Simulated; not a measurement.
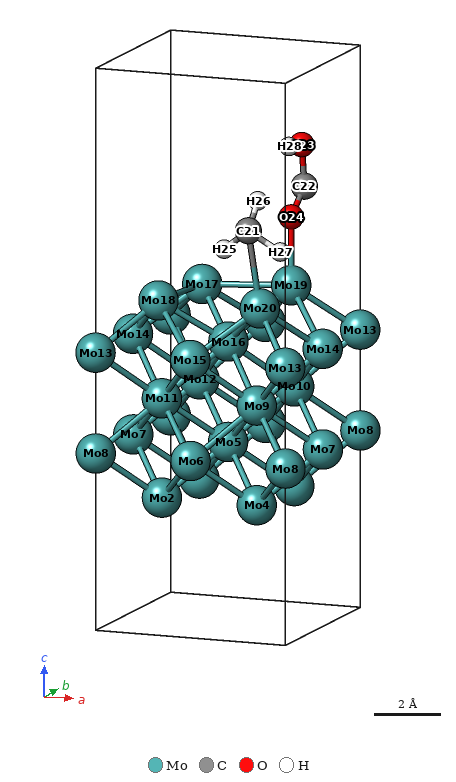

Figure 1. The input geometry (ball-and-stick view of the cell of the calculation, with the vacuum cut short, seen slightly off an axis; atoms are numbered from 1 in the order of the input). An atom can appear more than once, as a periodic image.

Single-point calculation of Mo10H2CO (part 1 of 2)

Mo10H2CO (slab, 28 atoms in the cell), computed with DFT PBE+D3(BJ), scalar-relativistic, plane waves, PAW, no spin polarisation.

The structure derives from an entry of the Crystallography Open Database. It belongs to a series of runs on one base structure; here: the whole at its places in the relaxed adsorbed structure. Figures and captions count atoms from 1; the log counts them from 0 in places.

**What the program printed**
```
Engine: dft, x86_64-unknown-linux-gnu
Pseudopotentials: kind: paw
Pseudopotential: Mo, paw, valence charge 14, recommended cutoff 420 eV (normal), Mo.paw
Pseudopotential: C, paw, valence charge 4, recommended cutoff 420 eV (normal), C.paw
Pseudopotential: O, paw, valence charge 6, recommended cutoff 420 eV (normal), O.paw
Pseudopotential: H, paw, valence charge 1, recommended cutoff 420 eV (normal), H.paw
Functional definition: PBE
  parameter kappa = 0.804
  parameter beta = 0.06672455060314922
  exchange = pbe_x(kappa = kappa, mu = beta*pi^2/3)
  correlation = pbe_c(beta = beta)
Crystal: 28 atoms, lattice volume = 1108.604 Å³
Basis set: ecut = 420 eV, 21747 PW (Γ), exchange–correlation on 90×90×384 points (8 copies of the dense FFT grid, shifted against one another)
Bands: 183, of which v1, the nominal top of the filled ones, is band 152 counted from 1 (151 counted from 0)
Symmetry: 1 space group operations
Space group: P1 (ITA 1), of the structure as read, at distance tolerance 1.0e-4 Å
k-points: 5 of 9 (time reversal used)
Non-local potential: Mo, projectors of the file, l = 0: 3, l = 1: 2, l = 2: 2, l = 3: 1
Non-local potential: C, projectors of the file, l = 0: 2, l = 1: 2, l = 2: 1
Non-local potential: O, projectors of the file, l = 0: 2, l = 1: 2, l = 2: 1
Non-local potential: H, projectors of the file, l = 0: 2, l = 1: 1
PAW form: soft (Blöchl's): semilocal exchange-correlation on the pseudo side does not see the compensation charge
PAW one-centre angular grid: Mo, 590 points (default); XC on 64 Gauss nodes
PAW one-centre angular grid: C, 110 points (default); XC on 64 Gauss nodes
PAW one-centre angular grid: O, 110 points (default); XC on 64 Gauss nodes
PAW one-centre angular grid: H, 110 points (default); XC on 64 Gauss nodes
Initial density: superposition of atomic densities (neutral atoms: chi_scale 0, normalization atom), corrected by the library's trained network
Initial wavefunctions: pseudopotential atomic-orbital guess
Functional: x = pbe(κ = 0.804, μ = 0.2195149727645171), c = pbe(β = 0.06672455060314922)
SCF iter   1: F=—  HF=-100815.844002 eV  |F-HF|=—  |Δ(HF+E_count)|=         —  Δρ=9.43e-3  dr2=8.03e0  ethr=1.77e-3  p=0.175 e·Å  D=2.85e-2 V/Å  ΔV_dip=-0.81 eV  dr2_dipole=1.59e0  V_vac-E_F(+/−)=3.26/4.06 eV  ⟨swp⟩=8.2  Hψ=4019  notcnv=0
efield: sawtooth ramp at fractional position 0.9505 (placed from the atoms, in the widest stretch of the axis that holds none; the zero of the levels goes with the place), width 0.0400; the density the first Hamiltonian is built on has a dipole p = 0.175 e·Å; the dipole correction subtracts the counter field D = 2.85e-2 V/Å, which shifts the + side's vacuum level by -0.81 eV against the − side's; the planar-averaged density in the ramp window peaks in size at 8.0e-6 e/Å³
preconditioner: auto → LDOS  [metal: Δε(μ)=0.033 eV  Ē_g=4.681 eV  σ=0.100 eV  W_gap=0.18  n_scr=182 (ndim 8)  ℏωp=13.2 eV  f_vac=0.600  D(μ)=17.62/eV (n_scr^D=102)  β→1.0]
SCF iter   2: F=—  HF=-100815.670596 eV  |F-HF|=—  |Δ(HF+E_count)|=   1.73e-1  Δρ=6.56e-3  dr2=1.37e0  ethr=1.77e-3  p=0.286 e·Å  D=4.66e-2 V/Å  ΔV_dip=-1.32 eV  dr2_dipole=5.06e-2  V_vac-E_F(+/−)=2.63/3.95 eV  ⟨swp⟩=2.0  Hψ=1468  notcnv=0  defer=87
SCF iter   3: F=—  HF=-100815.573968 eV  |F-HF|=—  |Δ(HF+E_count)|=   9.66e-2  Δρ=2.69e-3  dr2=2.24e-1  ethr=4.49e-4  p=0.277 e·Å  D=4.52e-2 V/Å  ΔV_dip=-1.28 eV  dr2_dipole=1.22e-2  V_vac-E_F(+/−)=2.69/3.97 eV  ⟨swp⟩=2.0  Hψ=1236  notcnv=0  defer=87
SCF iter   4: F=—  HF=-100815.555976 eV  |F-HF|=—  |Δ(HF+E_count)|=   1.80e-2  Δρ=4.98e-4  dr2=1.08e-2  ethr=7.36e-5  p=0.280 e·Å  D=4.57e-2 V/Å  ΔV_dip=-1.29 eV  dr2_dipole=1.22e-3  V_vac-E_F(+/−)=2.67/3.97 eV  ⟨swp⟩=2.0  Hψ=1116  notcnv=0  defer=87
SCF iter   5: F=—  HF=-100815.555403 eV  |F-HF|=—  |Δ(HF+E_count)|=   5.72e-4  Δρ=1.83e-4  dr2=7.87e-4  ethr=3.54e-6  p=0.283 e·Å  D=4.62e-2 V/Å  ΔV_dip=-1.31 eV  dr2_dipole=2.79e-5  V_vac-E_F(+/−)=2.66/3.97 eV  ⟨swp⟩=2.8  Hψ=1213  notcnv=0  defer=87
SCF iter   6: F=—  HF=-100815.555477 eV  |F-HF|=—  |Δ(HF+E_count)|=   7.40e-5  Δρ=7.44e-5  dr2=1.36e-4  ethr=2.59e-7  p=0.285 e·Å  D=4.65e-2 V/Å  ΔV_dip=-1.32 eV  dr2_dipole=1.54e-6  V_vac-E_F(+/−)=2.65/3.97 eV  ⟨swp⟩=2.0  Hψ=1182  notcnv=0  defer=87
SCF iter   7: F=—  HF=-100815.555514 eV  |F-HF|=—  |Δ(HF+E_count)|=   3.70e-5  Δρ=2.51e-5  dr2=1.40e-5  ethr=4.47e-8  p=0.286 e·Å  D=4.66e-2 V/Å  ΔV_dip=-1.32 eV  dr2_dipole=1.58e-7  V_vac-E_F(+/−)=2.65/3.97 eV  ⟨swp⟩=2.4  Hψ=1189  notcnv=0  defer=87
SCF iter   8: F=—  HF=-100815.555648 eV  |F-HF|=—  |Δ(HF+E_count)|=   1.34e-4  Δρ=1.23e-5  dr2=4.22e-6  ethr=4.61e-9  p=0.286 e·Å  D=4.67e-2 V/Å  ΔV_dip=-1.32 eV  dr2_dipole=3.59e-9  V_vac-E_F(+/−)=2.65/3.97 eV  ⟨swp⟩=3.0  Hψ=1524  notcnv=0  defer=86
SCF iter   9: F=—  HF=-100815.555649 eV  |F-HF|=—  |Δ(HF+E_count)|=   7.11e-7  Δρ=3.92e-6  dr2=2.95e-7  ethr=1.39e-9  p=0.286 e·Å  D=4.67e-2 V/Å  ΔV_dip=-1.32 eV  dr2_dipole=1.90e-9  V_vac-E_F(+/−)=2.65/3.98 eV  ⟨swp⟩=2.0  Hψ=1147  notcnv=0  defer=86
SCF iter  10: F=-100815.555649 eV  HF=-100815.555649 eV  |F-HF|=3.31e-8  |Δ(HF+E_count)|=   3.18e-7  Δρ=1.87e-6  dr2=7.85e-8  ethr=3.29e-11  p=0.286 e·Å  D=4.67e-2 V/Å  ΔV_dip=-1.32 eV  dr2_dipole=2.31e-9  V_vac-E_F(+/−)=2.65/3.98 eV  ⟨swp⟩=18.6  Hψ=4412  notcnv=0
SCF 1 converged in 10 iterations: F = -100815.555649 eV  dr2 = 7.85e-8
  greatest PAW one-centre occupation: 0.998 electrons in one spin orbital (limit 2), on the Mo atom at site 16 (counted from 0), in its partial waves of l = 0
```

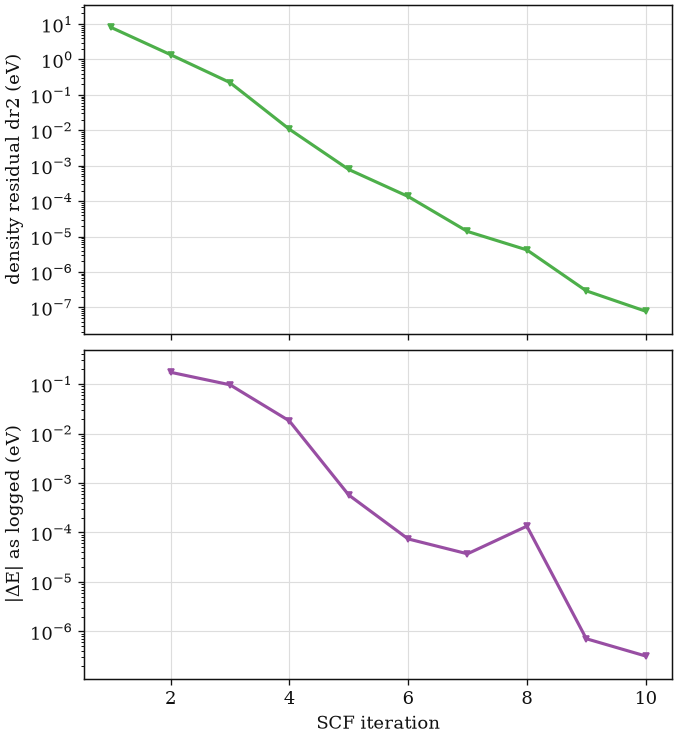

Figure 2. Convergence of the self-consistent field: density residual dr2 and size of the energy change against the SCF iteration. The residual falls at every step.

```
SCF converged after 10 iterations
Free energy (F): -100815.555649 eV
Harris-Foulkes:  -100815.555649 eV  (|F-HF|=3.31e-8)
Internal energy: -100815.463653 eV  (E = F + TS)
E sigma→0 (E₀):  -100815.509651 eV
Entropy (-TS):   -0.091996 eV (-3.286 meV/atom)
Fermi energy:    4.097821 eV
Dipole field:    D = 0.046725 V/Å  (p = 0.286264 e·Å, saw-weighted, corrected)
Work function:   Φ+ = 2.6545 eV   Φ− = 3.9762 eV
Levels:          The Fermi level and band energies are counted from a zero that moves with the ramp; work functions are not
--- Per-component energies (eV) ---
  E_band       = -5983.763376
  E_kinetic    = 9391.862449
  E_local      = -479352.496160  (includes V_loc(G=0)·N_el)
  E_nonlocal   = 3029.159755
  E_hartree    = 234403.060545
  E_xc         = -3931.263981
  E_vxc        = -4909.118107  (∫ρ·V_xc dr)
  E_paw        = -64547.260103  (= ΣΔE_a)
  E_vpaw       = -2973.616479  (= ΣTr[D̂ρ^β])
  E_aug_tail   = 0.000756  (compensation charges beyond the density's cutoff)
  E_efield     = 0.006688  (sawtooth field / dipole correction)
  E_vefield    = 24.303641  (∫n·V_field dr)
  E_ewald      = 200202.261138
  E_disp       = -10.794740  (pairwise vdW)
  E_smearing   = -0.091996  (= −TS)
  E_closure    = 0.000000  (closes the sum)
  Σ components = -100815.555649   (vs F -100815.555649, Δ=0.00e0)
--- Forces (eV/Å), atoms counted from 1 ---
  atom   1  Mo    -0.04420241     0.04277701     1.06648627
  atom   2  Mo     0.02371770    -0.03614407     1.02640287
  atom   3  Mo     0.01727407    -0.04847467     0.96732558
  atom   4  Mo    -0.01829355     0.05193659     1.00441426
  atom   5  Mo     0.04762265    -0.02987338    -1.01818885
  atom   6  Mo    -0.00142717     0.02306278    -1.00012006
  atom   7  Mo    -0.03307456    -0.00349840    -1.04801080
  atom   8  Mo     0.00573268    -0.00402821    -1.00286962
  atom   9  Mo     0.00128986    -0.00006368    -0.00071462
  atom  10  Mo     0.00063561    -0.00046324     0.00082992
  atom  11  Mo    -0.00072874     0.00017151     0.00060946
  atom  12  Mo    -0.00038084     0.00059779     0.00178044
  atom  13  Mo    -0.00282461     0.00048592    -0.00071056
  atom  14  Mo    -0.00038923    -0.00162595     0.00139201
  atom  15  Mo     0.00100760     0.00467861     0.00014057
  atom  16  Mo    -0.00366427     0.00061538     0.00012942
  atom  17  Mo    -0.00314109    -0.01281155     0.00239606
  atom  18  Mo     0.00672471     0.00915272     0.00232611
  atom  19  Mo     0.00262039     0.00498881    -0.00056637
  atom  20  Mo     0.00130784    -0.00139517     0.00090009
  atom  21  C     -0.01547266    -0.00638569     0.00455685
  atom  22  C      0.01013880     0.00007176     0.00687563
  atom  23  O     -0.00233386     0.00708599    -0.01512711
  atom  24  O     -0.00402816    -0.00507483     0.00915518
  atom  25  H      0.00095234    -0.00088226    -0.00099701
  atom  26  H      0.00888997     0.00106716     0.00072871
  atom  27  H      0.00155601     0.00474096    -0.00119282
  atom  28  H      0.00049494    -0.00070528    -0.00788413
  max |Σ_I F_I| component: 6.75e-5 eV/Å
--- Band table (eV; the first three rows and the last of 5) ---
  k-point 0: bands = ["-57.1606", "-57.0139", "-57.0073", "-56.9923", "-56.9828", "-56.9028", "-56.8795", "-56.8665", "-56.8490", "-56.8488", "-56.8385", "-56.8246", "-56.7979", "-56.7209", "-56.7199", "-56.7192", "-56.6984", "-56.6910", "-56.6624", "-56.6369", "-31.8566", "-31.8383", "-31.8137", "-31.7817", "-31.7350", "-31.7321", "-31.5451", "-31.4969", "-31.4902", "-31.4599", "-31.4048", "-31.3999", "-31.3414", "-31.3332", "-31.3234", "-31.2368", "-31.1932", "-31.1616", "-31.1119", "-31.0805",
      "-31.0785", "-31.0558", "-31.0440", "-31.0330", "-30.9931", "-30.9724", "-30.9694", "-30.9464", "-30.9122", "-30.8871", "-30.8768", "-30.8699", "-30.8529", "-30.8438", "-30.8308", "-30.8301", "-30.7822", "-30.7804", "-30.7515", "-30.6601", "-30.6369", "-30.6296", "-30.6278", "-30.6109", "-30.6040", "-30.5889", "-30.5732", "-30.5296", "-30.5149", "-30.5049", "-30.4667", "-30.4614", "-30.4553", "-30.4429", "-30.4385", "-30.3927", "-30.3750", "-30.3496", "-30.3386", "-30.3136",
      "-20.9438", "-18.6501", "-12.2535", "-8.5175", "-6.2466", "-5.2943", "-4.8503", "-3.7177", "-3.0936", "-2.8991", "-2.4681", "-1.3258", "-1.1216", "-1.0074", "-0.9429", "-0.9253", "-0.8939", "-0.8519", "-0.8454", "-0.7669", "-0.6272", "-0.5965", "-0.0493", "-0.0100", "-0.0057", "0.3438", "0.4896", "0.5613", "0.5814", "0.6798", "0.6942", "0.6992", "0.9809", "1.0138", "1.0229", "1.0369", "1.0471", "1.1679", "1.1826", "1.1868",
      "1.2031", "1.6644", "1.6815", "1.7257", "1.7376", "1.8055", "1.8508", "1.9682", "2.0372", "2.2432", "2.2529", "2.4886", "2.5283", "2.7327", "2.7627", "2.9559", "2.9857", "3.0195", "3.1258", "3.1653", "3.1752", "3.3004", "3.3364", "3.4721", "3.6918", "3.7350", "3.7541", "3.8799", "3.8952", "3.9239", "3.9444", "3.9658", "4.0004", "4.2469", "4.2579", "4.4438", "4.6613", "4.6900", "4.9919", "5.0955",
      "5.1274", "5.1788", "5.1954", "5.2470", "5.3295", "5.3953", "5.5278", "5.5699", "5.6175", "5.6274", "5.7603", "5.8496", "5.9038", "5.9515", "6.0014", "6.0618", "6.0964", "6.1231", "6.1500", "6.2798", "6.3119", "6.3419", "6.4749"]
```

Timing: the PBE+D3(BJ) single point behind this (28 atoms in its input) took 26 s of wall time on 4 threads of Intel Xeon Platinum 8259CL (Skylake/Cascade Lake), with a peak memory of 3.7 GiB. Launch command: `dft run input.yaml --threads 4 --pin off --max-ram 10240MiB --backend cpu --events-out ev --progress --plain --runs-dir out`. The host was shared, and the program was a development build.
